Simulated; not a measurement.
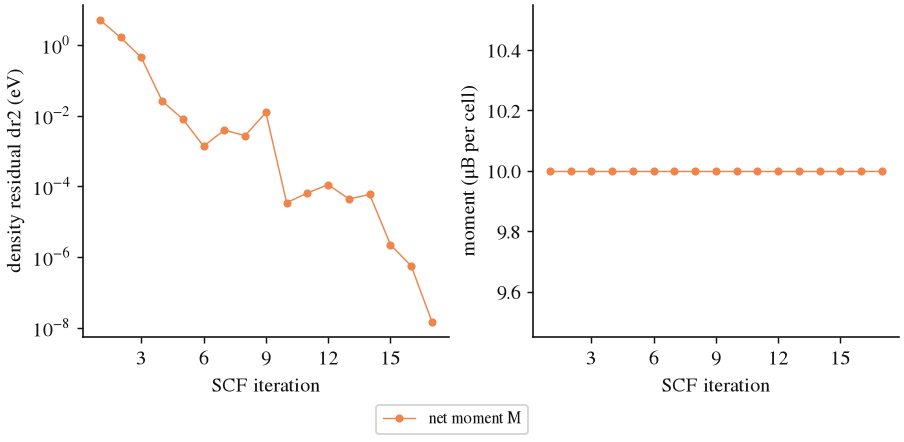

Convergence history. SCF iterations of a calculation: density residual dr2, magnetic moments. LaFeO₃ (R-3c, 10 atoms in the cell); DFT PBEsol+U, scalar-relativistic, plane waves, PAW; cutoff 420 eV, 6×6×6 k-mesh, Gaussian smearing of 0.1 eV, collinear spins, U = 5.3 eV on Fe d. dr2 is the charge part; the magnetisation has a residual of its own.

The run converged; it took 17 iterations. The residual falls unevenly and jumps up by a factor of two or more twice on the way down. The program keeps the magnetisation out of the quasi-Newton mixer until iteration 11 and then restarts the mixer with it. The residual starts near 5 and ends near 10⁻⁸ eV. The net moment stays at 10.0 μB per cell.

A run of the PBEsol+U single point behind this (10 atoms in its input) needed 9.2 s (wall time) on 8 threads of Arm Neoverse V2, with a peak memory of 1.1 GiB. The host was shared with other jobs. The program was a development build.
